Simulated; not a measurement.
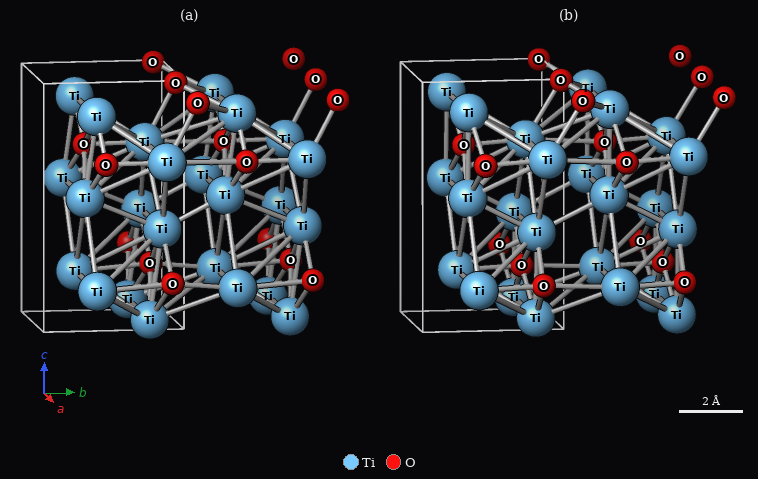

The structure of a crystal of Ti2O (set up in P1) before (left) and after (right) a relaxation, at one scale.

Style: ball-and-stick. Shown: the cell of the calculation, reduced to other axes, repeated 2 × 2 × 1 with one cell outlined, slightly off an axis. Lengths and directions refer to the drawn axes.

Case: input fault: a relaxation cut at too few steps.

Level of theory: DFT PBE, scalar-relativistic, plane waves, PAW. Settings: plane-wave cutoff 420 eV; k-point mesh 4 × 8 × 4; occupations gaussian; smearing width 0.1 eV; no spin polarisation; cell and atoms relaxed; force threshold 0.005 eV/Å; at most 3 steps.

Q: What changed between the two?

A: The relaxation stopped without meeting its thresholds, so the last structure isn't shown to be converged. It used up its limit of 3 steps. The atom that moves furthest relative to the cell is an O atom (0.29 Å roughly along −b). By element the largest moves are O 0.29 Å, Ti 0.28 Å. Cell: a 2.938 → 2.931 Å (−0.2 %), b 4.650 → 4.676 Å (+0.6 %), c 8.203 → 8.247 Å (+0.5 %), β 90.0° → 90.3°. Volume +0.9 %. Among the contacts that change: O–Ti 2.427 → 2.049 Å, Ti–Ti 3.233 → 2.882 Å, O–Ti 2.200 → 2.544 Å, O–Ti 2.474 → 2.137 Å. Among the angles between lasting bonds that change: Ti–O–Ti 75.4° → 92.3°, Ti–O–Ti 78.6° → 92.4°, Ti–O–Ti 74.0° → 87.9°. The space group stays P1 (No. 1). The energy falls by 2.921 eV per cell of the calculation in 2 geometry steps. The largest force component goes from 6.6 to 0.33 eV/Å. Pressure: 9.74 GPa at the start and 0.87 GPa at the end.

Timing: the PBE cell relaxation behind this (9 atoms in its input) lasted 3.1 min of wall time on 2 threads of AMD EPYC (Zen 3), with a peak memory of 0.61 GiB. The command was `dft run input.yaml --threads 2 --pin off --max-ram 5120MiB --backend cpu --events-out ev --progress --plain --runs-dir out`. The host was shared, and the program was a development build.
